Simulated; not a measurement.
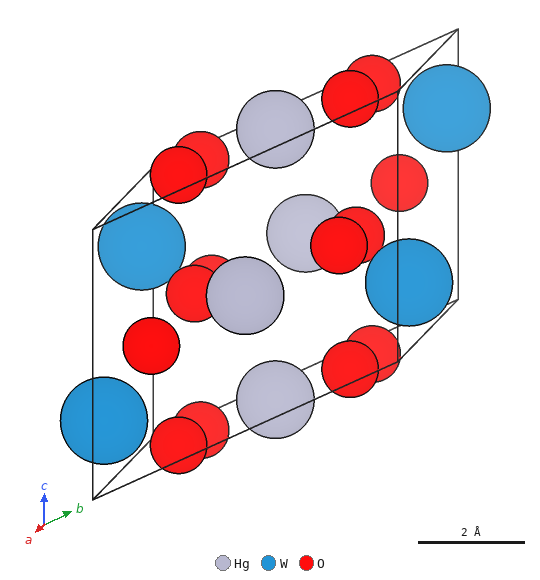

Shown here is a spheres-only view of the crystal, taken slightly off an axis. Lines trace the edges of the simulation cell.

```xyz
12
Lattice="0.0000 6.0831 0.0000 5.7470 -3.0415 0.0000 2.0485 0.0000 -4.7889" Properties=species:S:1:pos:R:3 pbc="T T T"
Hg    2.8735    1.5208    0.0000
Hg    3.8977    4.5623   -2.3944
W     1.5364    1.1430   -3.5917
W     0.5121    4.9401   -1.1972
O     3.1016    0.5584   -4.6553
O     5.7180    3.6000   -2.5281
O     4.6938    2.4831   -0.1336
O     2.0774   -0.5584   -2.2608
O     2.4098    2.2373   -2.5166
O     6.4099   -0.8042   -4.6668
O     5.3857    0.8042   -2.2723
O     1.3855    3.8457   -0.1221
```

Setup: unnamed code, DFT, PAW plane waves, r2SCAN; an energy cutoff of 500 eV, a 5×5×5 sampling of the Brillouin zone, Fermi-Dirac smearing of 0.1 eV, no spin polarisation.

How are the electrons shared out in a Bader analysis?

Hg +1.20 e; W +3.02 e; O -1.13 to -0.98 e.

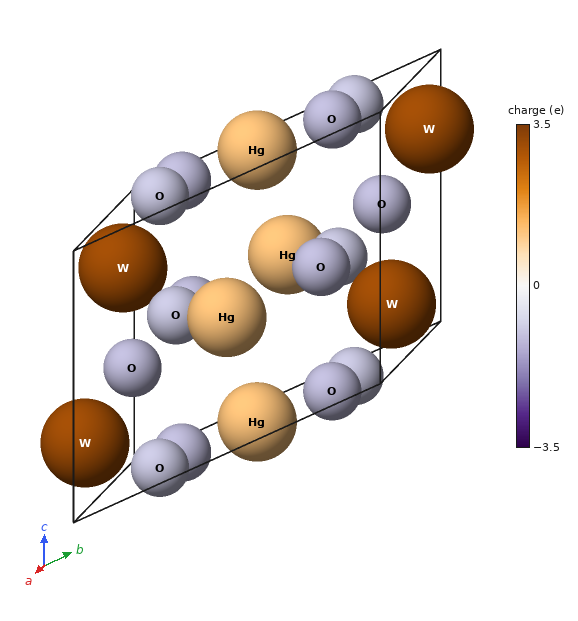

The atoms coloured by those charges.

Note that this is a measured structure from the Crystallography Open Database, scaled to 103.6 % of the listed volume, and that it hasn't been relaxed. It went into a calculation with the program.

At this level of theory the cell isn't at rest (stretched, at -6 GPa and force components up to 0.8 eV/Å), so its distances can differ from those at equilibrium, the more so the softer the solid.

The run behind this (12 atoms in its input) took 3.1 min (wall time) on one thread (processor not recorded). The program was a development build.
